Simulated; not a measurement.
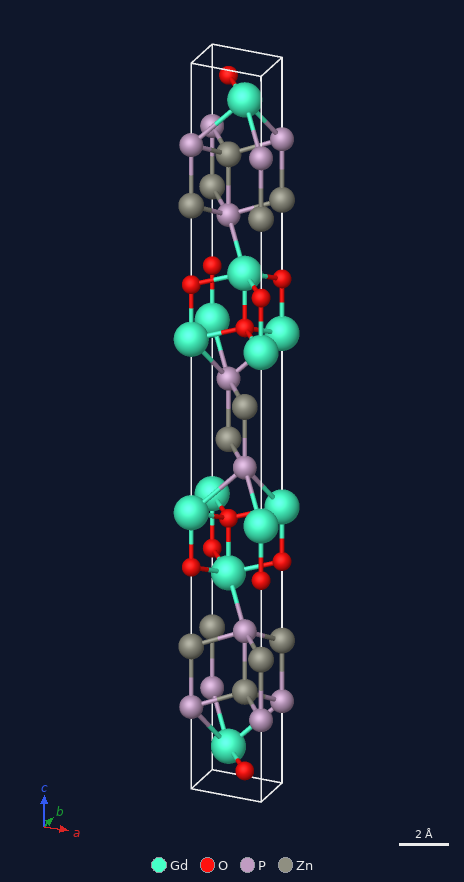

A ball-and-stick picture of a crystal structure, seen slightly off an axis. Lines trace the edges of the conventional unit cell.

Cell constants: a = 3.938 Å, b = 3.938 Å, c = 30.718 Å, α = 90.00°, β = 90.00°, γ = 120.00°.

The bonds drawn are Gd–O up to 2.91 Å, Gd–P up to 3.83 Å, P–Zn up to 2.98 Å (cut-off distances).

The composition is GdZnPO.

Question: What are the crystal system and the lattice centring?

Answer: Rhombohedral (trigonal R) lattice; the crystal system is trigonal.

Question: Does the bonding give isolated units, chains, sheets or a framework?

Answer: The bonds build a three-dimensional framework.

The starting point was a structure listed in the Materials Project. Earlier steps of the study, as a rule a relaxation of our own, may have changed the cell and positions, so they can lie some per cent off the listed ones. An electronic-structure calculation with the program was run on it.

Cost: the run behind this (8 atoms in its input, 3 SCF iterations) took 34 s of wall time on 8 threads of Arm Neoverse V1, with a peak memory of 1.7 GiB. The host was shared with other jobs. The program was a development build.
